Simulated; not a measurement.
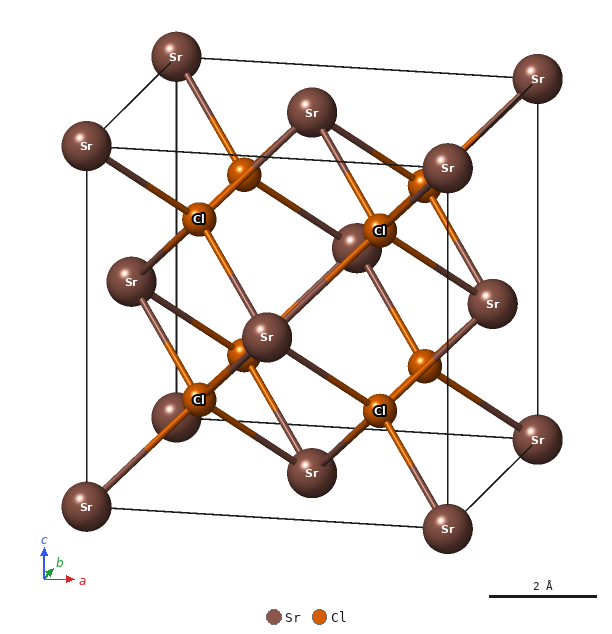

The crystal in a ball-and-stick representation, seen slightly off an axis. One conventional unit cell is framed, with atoms on its boundary repeated. Cell: a = 7.01 Å, b = 7.01 Å, c = 7.01 Å, α = 90.00°, β = 90.00°, γ = 90.00°.

About the cell: it is a structure as deposited in the Crystallography Open Database, scaled to 101.7 % of the listed volume, and it is unrelaxed. The program was used for an electronic-structure calculation on it.

State composition, symmetry and coordination.

Answer. The material is SrCl2. It is face-centred cubic, space group Fm-3m (No. 225). The structure is of the kind named fluorite (CaF₂ type). It has 12 atoms to the cell (4 Sr, 8 Cl). Each Sr is bonded to eight Cl in a cubic arrangement at about 3.0 Å. The neighbours of Cl are four Sr in a tetrahedral arrangement at about 3.0 Å. The bonds build a three-dimensional framework.

Computational set-up: DFT, PAW plane waves, PBE, plane waves to 420 eV, k-points about 0.26 Å⁻¹ apart, Fermi-Dirac smearing of 0.077 eV, no spin polarisation.

Metal or not?

Answer. An insulator at this level, with a gap of 5.29 eV on the k-mesh.

Predict the Bader charges.

Answer. Sr +1.62 e; Cl -0.81 e.

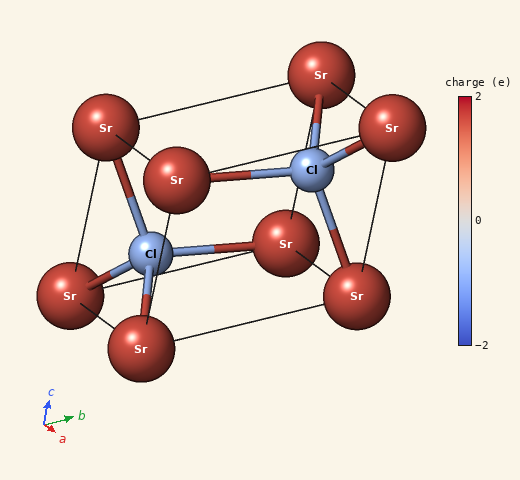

The atoms coloured by those charges. The run's cell of 3 atoms is drawn, so axes and origin can differ from the first picture.

Does the calculation find this structure at rest?

Answer. Nearly. All forces vanish to within 0.01 eV/Å. The pressure is 0.4 GPa, so the cell would expand.

The run behind this (3 atoms in its input, 3 SCF iterations) needed 11 s of wall time on one thread (processor not recorded). The program was a development build.
